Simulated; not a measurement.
## Electronic structure of CuB$_{16}$N$_{16}$ (cell charge +1, with a compensating background) (cell with a defect) in real space

```yaml
crystal:
  lattice:
    - [-5.01223, 2.89381, 3.29488]
    - [0.00000, -5.78762, 3.29488]
    - [5.01223, 2.89381, 3.29488]
  atoms:
    - { symbol: B, position: [0.24809, 0.74985, 0.99684] }
    - { symbol: B, position: [0.49664, 0.49685, 0.99552] }
    - { symbol: B, position: [0.74972, 0.24905, 0.99713] }
    - { symbol: B, position: [0.99884, 0.74990, 0.24617] }
    - { symbol: B, position: [0.99977, 0.00011, 0.99781] }
    - { symbol: B, position: [0.22931, 0.48532, 0.22738] }
    - { symbol: B, position: [0.48925, 0.23398, 0.23216] }
    - { symbol: B, position: [0.77424, 0.77161, 0.51556] }
    - { symbol: B, position: [0.75301, 0.00258, 0.24965] }
    - { symbol: B, position: [0.99751, 0.49691, 0.49475] }
    - { symbol: B, position: [0.23416, 0.23404, 0.48734] }
    - { symbol: B, position: [0.51744, 0.77152, 0.77221] }
    - { symbol: B, position: [0.50103, 0.00353, 0.49908] }
    - { symbol: B, position: [0.76765, 0.51403, 0.76571] }
    - { symbol: B, position: [0.99912, 0.24908, 0.74779] }
    - { symbol: B, position: [0.25160, 0.00257, 0.75103] }
    - { symbol: N, position: [0.57890, 0.07776, 0.32662] }
    - { symbol: N, position: [0.84449, 0.84447, 0.34047] }
    - { symbol: N, position: [0.06941, 0.57227, 0.31929] }
    - { symbol: N, position: [0.32860, 0.07780, 0.57696] }
    - { symbol: N, position: [0.31367, 0.31337, 0.31172] }
    - { symbol: N, position: [0.60037, 0.85023, 0.59842] }
    - { symbol: N, position: [0.85007, 0.59871, 0.59702] }
    - { symbol: N, position: [0.08184, 0.08221, 0.83002] }
    - { symbol: N, position: [0.07392, 0.32483, 0.57300] }
    - { symbol: N, position: [0.34234, 0.84438, 0.84244] }
    - { symbol: N, position: [0.59894, 0.59867, 0.84811] }
    - { symbol: N, position: [0.83198, 0.08221, 0.07988] }
    - { symbol: N, position: [0.83860, 0.33799, 0.83665] }
    - { symbol: N, position: [0.08097, 0.83155, 0.07901] }
    - { symbol: N, position: [0.32119, 0.57222, 0.06743] }
    - { symbol: N, position: [0.57489, 0.32476, 0.07190] }
    - { symbol: Cu, position: [0.48756, 0.54739, 0.48536] }
```

Computed without spin polarisation.

Method: DFT PBE+D3(BJ), scalar-relativistic, plane waves, PAW.

Core electrons are frozen (PAW), and the valence fields are smoothed inside the atomic spheres.

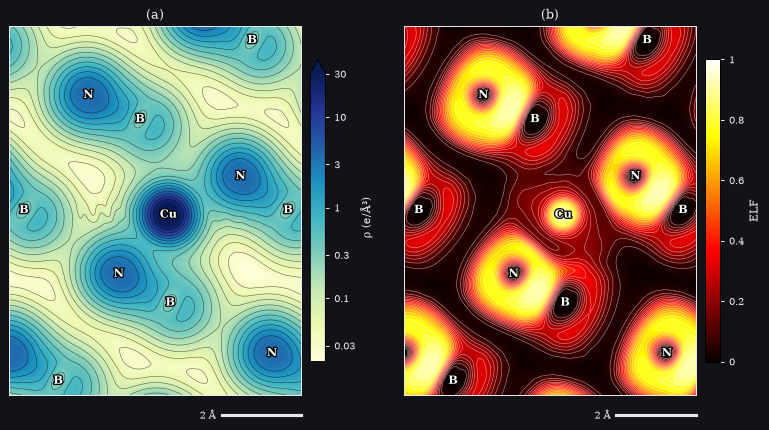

Figure 1. (a) valence electron density; (b) electron localisation function on the (101̄) plane of the calculation cell.

Question: Describe what can be read from this map.

Answer:
- The plane passes through B, N and Cu nuclei.
- B–N (1.43 Å): the density is about 1.9 e/Å³ at the midpoint; the ELF peaks at about 0.90 between the atoms; a shared but strongly polarised pair.
- Cu–N (1.95 Å): the density is about 0.69 e/Å³ at the midpoint; the ELF peaks at about 0.75 in the valence shell of N, 0.6 Å from its nucleus, and is about 0.25 at the midpoint.
- B–N (1.48 Å): the density is about 1.7 e/Å³ at the midpoint; the ELF peaks at about 0.90 between the atoms: a shared but strongly polarised pair.
- Cu–N (2.06 Å): the density is about 0.55 e/Å³ at the midpoint; the ELF peaks at about 0.75 in the valence shell of N, 0.6 Å from its nucleus, and is about 0.20 at the midpoint.
- Between the atoms the lowest density in this plane is 0.02 e/Å³.
- The ELF also peaks beside N, away from the bonds: lone-pair regions.
- The features right at Cu lie inside the PAW spheres, where the map follows smoothed inner orbitals and isn't to be read closely.

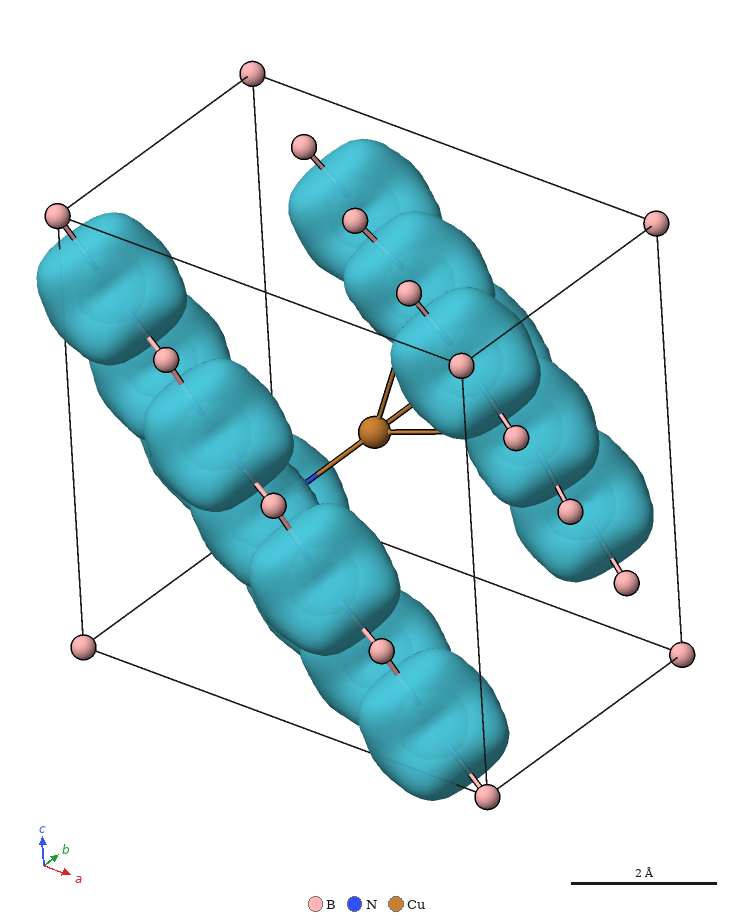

Figure 2. Isosurface of the ELF at 0.7 (cyan), seen slightly off an axis. Only the valence region is drawn (cores and ρ < 0.01 e/Å³ removed). Sticks mark near contacts.

Question: What do the ELF domains correspond to?

Answer: The ELF exceeds this value in 16 regions on N in which the atom's valence shell and bonds are merged, counted in one cell of 33 atoms. Regions shared between cells count once.

Question: Does the calculation give a band gap?

Answer: It is gapped, with a Kohn–Sham gap of 4.1 eV at the computed k-points, an upper bound to the gap of this method.

A run of the PBE+D3(BJ) relaxation behind this (33 atoms in its input) took 35 s (wall time) on 4 threads of Arm Neoverse V2, with a peak memory of 0.87 GiB. Launch command: `dft run input.yaml --threads 4 --pin off --max-ram 8192MiB --backend cpu --events-out ev --progress --plain --runs-dir out`. The host was shared, and the program was a development build.
